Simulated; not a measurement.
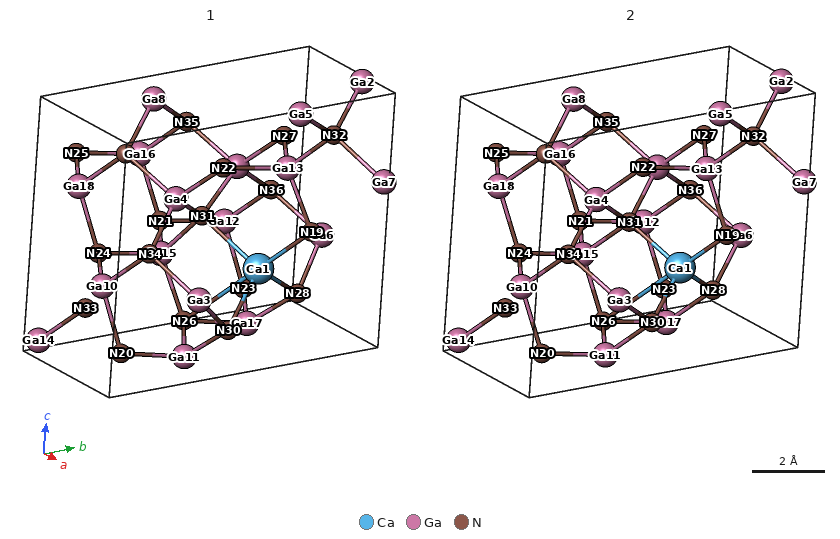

Two geometries of a defect cell of composition CaGa17N18, drawn at one scale. One is the start of a relaxation, the other its converged end. A ball-and-stick model of the cell of the calculation (origin shifted), seen slightly off an axis.

These are results of DFT PBE, scalar-relativistic, plane waves, PAW, not measurements. (plane-wave cutoff 420 eV; k-point mesh 2 × 2 × 2; occupations gaussian; smearing width 0.02 eV; mesh shifted by (0.5, 0.5, 0.5); collinear spin; atoms relaxed in a fixed cell; force threshold 0.03 eV/Å; at most 40 steps)

Which of the two is the end point?

Structure 1 is the relaxed one. After 4 geometry steps the energy has fallen by 2.390 eV per cell of the calculation. Largest force component: 4.9 eV/Å at the start, 0.022 eV/Å at the end. The largest moves, 0.28 Å, are those of N atoms. Largest moves by element: N 0.28 Å, Ca 0.07 Å, Ga 0.06 Å. The cell stays as it was. Some distances before and after: Ca–N 1.975 → 2.242 Å, Ca–N 1.967 → 2.225 Å, Ca–N 3.268 → 3.160 Å, Ga–N 1.967 → 1.911 Å. Among the angles between lasting bonds that change: N–Ga–N 109.8° → 101.8°, Ca–N–Ga 109.2° → 101.4°, Ca–N–Ga 109.8° → 102.9°. The run took 74 s on 8 threads of Arm Neoverse V2, on a shared host, peak memory 1.9 GiB.

Limits of the set-up: the k-point mesh may be coarse for a cell with partly filled bands; the periodic images lie only 7.7 Å apart, so the values are limited by the cell's size.
